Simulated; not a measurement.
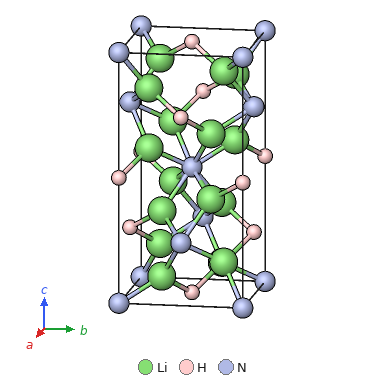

System: Li₄HN, space group I4_1/a (No. 88). The picture shows the conventional cell.

The given structure:
```
CELL_PARAMETERS angstrom
-2.40564 2.40564 4.90549
2.40564 -2.40564 4.90549
2.40564 2.40564 -4.90549
ATOMIC_POSITIONS crystal
Li 0.70059 0.59929 0.48425
Li 0.34929 0.36504 0.39870
Li 0.11504 0.21634 0.51575
Li 0.96634 0.95059 0.60130
Li 0.04941 0.65071 0.01575
Li 0.40071 0.88496 0.10130
Li 0.63496 0.03366 0.98425
Li 0.78366 0.29941 0.89870
H 0.25000 0.75000 0.50000
H 0.50000 0.50000 0.00000
N 0.75000 0.25000 0.50000
N 0.00000 0.00000 0.00000
```

Method: infrared-active and silent optical phonons at the zone centre of an insulator with atoms at rest in the given cell, intensity summed over the level, zero macroscopic field, imaginary frequencies are negative; PAW. Level: PBEsol, no spin polarisation.

```tsv
setting	value
wave cutoff	420 eV
k mesh	8×8×8
occupations	fixed
pressure	0 GPa
```

Predict the infrared spectrum of the zone-centre phonons.

The strongest infrared line is at 858.9 cm⁻¹, followed by 491.7 (59 % of it), 699.9 (46 % of it) and 448.5 (41 % of it).

| frequency (cm⁻¹) | degeneracy | infrared ((D/Å)²/amu) |
| --- | --- | --- |
| 174.0 | 1 | 0 |
| 199.7 | 2 | 14.6 |
| 222.2 | 1 | 0 |
| 260.6 | 1 | 1.82 |
| 275.5 | 2 | 0 |
| 283.8 | 1 | 0 |
| 322.2 | 1 | 0 |
| 399.4 | 2 | 0 |
| 411.8 | 2 | 12.7 |
| 448.5 | 1 | 34.3 |
| 461.1 | 1 | 0 |
| 470.8 | 1 | 0 |
| 476.0 | 2 | 0 |
| 491.7 | 2 | 49.4 |
| 547.6 | 1 | 0 |
| 556.7 | 1 | 0.107 |
| 570.0 | 1 | 0 |
| 573.2 | 2 | 0 |
| 600.1 | 1 | 0 |
| 602.5 | 1 | 0 |
| 699.9 | 1 | 38 |
| 789.9 | 1 | 0 |
| 858.9 | 2 | 83.1 |
| 896.8 | 2 | 0 |

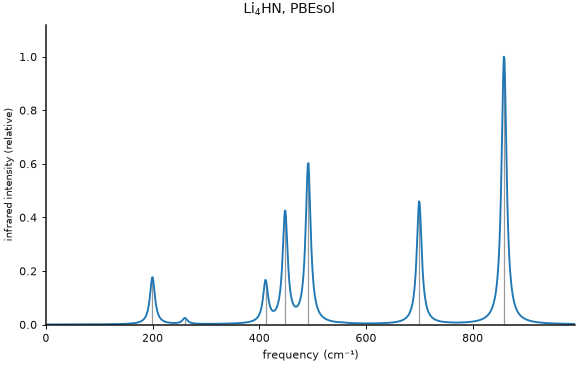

Lines are broadened by Lorentzians of 11 cm⁻¹ full width; the spectrum is scaled to its strongest line. These are zero-field (TO) frequencies; inactive modes don't show.

Timing: the PBEsol phonon run behind this needed 3.7 min of wall time on 4 threads of Arm Neoverse V2, with a peak memory of 3.4 GiB. Command: `dft run input.yaml --threads 4 --pin off --max-ram 12288MiB --backend cpu --events-out ev --progress --plain --runs-dir out`. The host was shared, so the time is rough. The program was a development build.
